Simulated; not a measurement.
# Phonon calculation of BePd

- system: BePd (Pm-3m, 2 atoms in the cell)
- method: DFT LDA, scalar-relativistic, plane waves, PAW, no spin polarisation

The structure derives from an entry of the Crystallography Open Database. It belongs to a series of runs on one base structure; here: zone-centre phonons at 8 GPa. Figures and captions count atoms from 1; the log counts them from 0 in places.

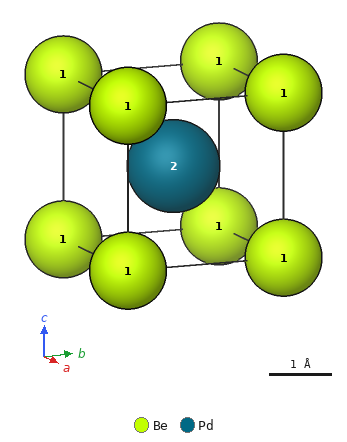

The structure as given in the input (spheres-only view of the cell of the calculation, seen slightly off an axis; atoms are numbered from 1 in the order of the input). An atom can appear more than once, as a periodic image.

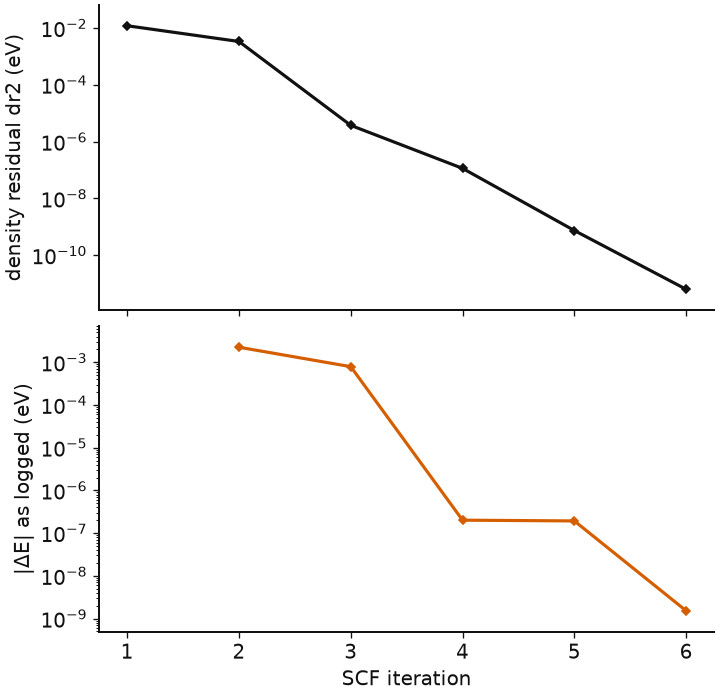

Convergence of the self-consistent field: density residual dr2 and size of the energy change against the SCF iteration. The residual falls at every step.

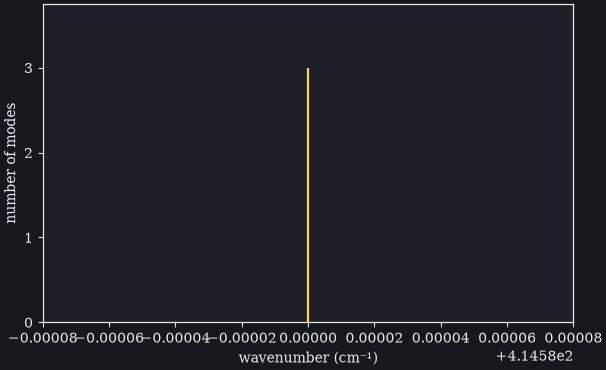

Optical phonons at the zone centre (no LO–TO term); neighbouring modes closer than 3 cm⁻¹ are counted in one stick. 3 modes from 415 to 415 cm⁻¹, none imaginary.

These pictures come from the run below.

## The input
```yaml
crystal:
  lattice:
    - [2.7406861699, 0.0, 0.0]
    - [0.0, 2.7406861699, 0.0]
    - [0.0, 0.0, 2.7406861699]
  atoms:
    - { symbol: Be, position: [0.0, 0.0, 0.0] }
    - { symbol: Pd, position: [0.5, 0.5, 0.5] }
basis:
  ecutwfc: 420
kpoints:
  mp_grid: { grid: [16, 16, 16] }
hamiltonian:
  xc: lda
scf:
  occupations: { method: fermi_dirac, width: 0.15 }
output:
  eigenvalues: true
phonons:
  method: dfpt
  eigenvectors: true
```

Command:
```bash
dft run input.yaml --threads 1 --pin off --max-ram 3072MiB --backend cpu --events-out ev --progress --plain --runs-dir out
```

## Output
```
Engine: dft, aarch64-unknown-linux-gnu
Pseudopotentials: kind: paw
Pseudopotential: Be, paw, valence charge 2, recommended cutoff 420 eV (normal), Be.paw
Pseudopotential: Pd, paw, valence charge 18, recommended cutoff 420 eV (normal), Pd.paw
Functional definition: SPW92
  exchange = slater_x
  correlation = pw_c
Crystal: 2 atoms, lattice volume = 20.586 Å³
Basis set: ecut = 420 eV, 389 PW (Γ), exchange–correlation on 40×40×40 points (8 copies of the dense FFT grid, shifted against one another)
Bands: 14, of which v1, the nominal top of the filled ones, is band 10 counted from 1 (9 counted from 0)
Symmetry: 48 space group operations
k-points: 405 of 4096 (irreducible under 8 space group operations, time reversal used)
Non-local potential: Be, projectors of the file, l = 0: 2, l = 1: 2, l = 2: 1
Non-local potential: Pd, projectors of the file, l = 0: 2, l = 1: 2, l = 2: 2, l = 3: 1
PAW form: soft (Blöchl's): semilocal exchange-correlation on the pseudo side does not see the compensation charge
PAW frozen core: Be, regenerated for the run's functional, and the local potential with it (the file was generated under x = pbe(κ = 0.804, μ = 0.2195149727645171), c = pbe(β = 0.06672455060314922))
PAW frozen core: Pd, regenerated for the run's functional, and the local potential with it (the file was generated under x = pbe(κ = 0.804, μ = 0.2195149727645171), c = pbe(β = 0.06672455060314922))
PAW one-centre angular grid: Be, 110 points (default); XC on 64 Gauss nodes
PAW one-centre angular grid: Pd, 590 points (default); XC on 64 Gauss nodes
Initial density: superposition of atomic densities (neutral atoms: chi_scale 0, normalization atom), corrected by the library's trained network
Initial wavefunctions: pseudopotential atomic-orbital guess
Functional: x = slater, c = lda
SCF iter   1: F=—  HF=-6934.098291 eV  |F-HF|=—  |Δ(HF+E_count)|=         —  Δρ=8.71e-3  dr2=1.20e-2  ethr=1.77e-3  ⟨swp⟩=5.0  Hψ=31833  notcnv=0
preconditioner: auto → none  [metal: Δε(μ)=0.016 eV  Ē_g=11.452 eV  σ=0.150 eV  W_gap=0.03  n_scr=6 (ndim 8)  ℏωp=28.4 eV  f_vac=0.000  D(μ)=0.63/eV (n_scr^D=6)  sad-step TF]
SCF iter   2: F=—  HF=-6934.096041 eV  |F-HF|=—  |Δ(HF+E_count)|=   2.25e-3  Δρ=4.59e-3  dr2=3.35e-3  ethr=6.02e-5  ⟨swp⟩=1.0  Hψ=8910  notcnv=0
SCF iter   3: F=—  HF=-6934.095251 eV  |F-HF|=—  |Δ(HF+E_count)|=   7.90e-4  Δρ=1.89e-4  dr2=3.73e-6  ethr=1.67e-5  ⟨swp⟩=2.6  Hψ=7918  notcnv=0
SCF iter   4: F=—  HF=-6934.095251 eV  |F-HF|=—  |Δ(HF+E_count)|=   2.01e-7  Δρ=3.35e-5  dr2=1.14e-7  ethr=1.87e-8  ⟨swp⟩=2.4  Hψ=9571  notcnv=0
SCF iter   5: F=—  HF=-6934.095251 eV  |F-HF|=—  |Δ(HF+E_count)|=   1.93e-7  Δρ=3.26e-6  dr2=7.38e-10  ethr=5.70e-10  ⟨swp⟩=2.5  Hψ=9662  notcnv=0
SCF iter   6: F=-6934.095251 eV  HF=-6934.095251 eV  |F-HF|=7.28e-12  |Δ(HF+E_count)|=   1.52e-9  Δρ=2.85e-7  dr2=6.29e-12  ethr=1.00e-12  ⟨swp⟩=4.0  Hψ=26454  notcnv=0
SCF 1 converged in 6 iterations: F = -6934.095251 eV  dr2 = 6.29e-12
  greatest PAW one-centre occupation: 0.998 electrons in one spin orbital (limit 2), on the Pd atom at site 1 (counted from 0), in its partial waves of l = 0
DFPT response loops at Γ: preconditioner auto → Kerker (q_TF=auto, 2.715 Å⁻¹) (partly filled bands, converged f_vac=0.000); β = 1.00, the filter's whole step (`scf.mixing.beta` (0.50) is not read by the response loops under this deck's `scf.mixing.preconditioner`; to damp them name `kerker` or `kerker_dos`, under which they read `scf.mixing.beta`, and type it under 1.00, their step now; both keys bind the ground state too); Broyden in place of MSR1
SCF converged after 6 iterations
Free energy (F): -6934.095251 eV
Harris-Foulkes:  -6934.095251 eV  (|F-HF|=7.28e-12)
Internal energy: -6934.049496 eV  (E = F + TS)
E sigma→0 (E₀):  -6934.072373 eV
Entropy (-TS):   -0.045755 eV (-22.878 meV/atom)
Fermi energy:    18.383514 eV
--- Per-component energies (eV) ---
  E_band       = -166.761916
  E_kinetic    = 537.608335
  E_local      = -2107.246731  (includes V_loc(G=0)·N_el)
  E_nonlocal   = 225.938345
  E_hartree    = 872.707465
  E_xc         = -189.734292
  E_vxc        = -235.387958  (∫ρ·V_xc dr)
  E_paw        = -3677.563570  (= ΣΔE_a)
  E_vpaw       = -333.088903  (= ΣTr[D̂ρ^β])
  E_aug_tail   = 0.000192  (compensation charges beyond the density's cutoff)
  E_ewald      = -2596.470261
  E_core_change = 0.711021  (= ΣΔE_core)
  E_smearing   = -0.045755  (= −TS)
  E_closure    = 0.000000  (closes the sum)
  Σ components = -6934.095251   (vs F -6934.095251, Δ=0.00e0)
--- Band table (eV; the first three rows and the last of 405) ---
  k-point 0: bands = ["-67.1660", "-32.8450", "-32.8450", "-32.8450", "8.1319", "12.1775", "12.1775", "15.8936", "15.8936", "15.8936", "23.7810", "23.7810", "23.7810", "33.3735"]
  k-point 1: bands = ["-67.1652", "-32.8543", "-32.8442", "-32.8442", "8.2116", "12.1967", "12.2230", "15.8051", "15.8051", "15.8997", "23.4936", "23.9406", "23.9406", "33.2047"]
  k-point 2: bands = ["-67.1631", "-32.8808", "-32.8419", "-32.8419", "8.4440", "12.2518", "12.3552", "15.5668", "15.5668", "15.9171", "22.7539", "24.3928", "24.3928", "32.7477"]
  k-point 404: bands = ["-67.1061", "-33.0329", "-33.0329", "-33.0329", "11.3258", "11.3258", "11.3258", "17.1499", "17.1499", "23.5043", "24.1665", "24.1665", "24.1665", "25.5598"]
--- Phonons (Γ-DFPT): 2 representative perturbations + reference, on 405 of 4096 k-points (Σ response iterations 6) ---
  k mesh reduced under 8 symmetry operations, with k and −k counted as one. Each operation leaves every solved perturbation unchanged. A smaller set is not used because it would not reduce the number of displacements times k-points to solve
  ASR residual: 2.526e-4 → 0.000e0 eV/Å²; symmetrization residual: 7.234e-7 eV/Å²
  ASR residual per site (eV/Å²): 5.93e-5 2.53e-4
  Γ frequencies (cm⁻¹): 0.00 0.00 0.00 414.58 414.58 414.58
  non-analytic LO–TO correction: not included (Born effective charges unavailable; polar crystals: no LO–TO splitting at Γ)
```

## Results in brief

- outcome: converged
- space group (tolerance 0.01 Å): Pm-3m (221)
- electrons treated: 20
- free energy: −6934.0953 eV
- Fermi energy: 18.384 eV
- gap on the k-point mesh: none (metallic)
- hardware: 1 thread of Arm Neoverse V2, 24 GiB of memory available, shared host
- wall time: 22 s
- peak memory: 0.58 GiB

## Notes

Results are sensitive to the k-point mesh.
